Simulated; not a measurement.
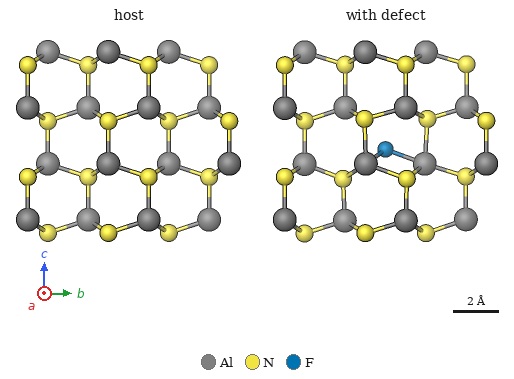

Left: perfect AlN. Right: the same region with one point defect, after relaxing the atoms in a supercell of 72 sites. A ball-and-stick model of the atoms within 6.0 Å of one point, in a slice 5.0 Å thick across the line of sight, seen along the a axis.

All numbers below come from DFT PBE, scalar-relativistic, plane waves, PAW. Set-up: plane-wave cutoff 420 eV; k-point mesh 1 × 1 × 1; occupations gaussian; smearing width 0.01 eV; collinear spin. The cell is small and the k-mesh coarse, so the numbers are rough. The axes drawn are those of the host's conventional cell.

### What kind of defect was made?

An extra fluorine atom is put between the host's atoms (an interstitial).

The charge state of the cell is 0.

### How does the lattice respond?

The F atom starts with 3 N at 2.00 Å, 6 Al at 2.09 to 2.32 Å around its place and ends with 3 Al at 1.88 Å. Of the host's atoms, a nitrogen atom moves furthest from its site, by 0.13 Å. The F atom itself moves 0.41 Å from where it was put. The cell's net moment is 1.00 μB. Relaxing the atoms from the host's sites lowers the energy by 1.85 eV. At a tolerance of 0.02 Å the relaxed supercell has space group P3m1.

Wall-clock times, where recorded: PBE single point (72 atoms), 3.5 s on 4 threads of Arm Neoverse V2; PBE relaxation (73 atoms), 64 s on 4 threads of AMD EPYC 7B13 (Zen 3). The times give a sense of scale, and aren't a controlled comparison. The machines were shared, so the times are rough. The program was a development build.
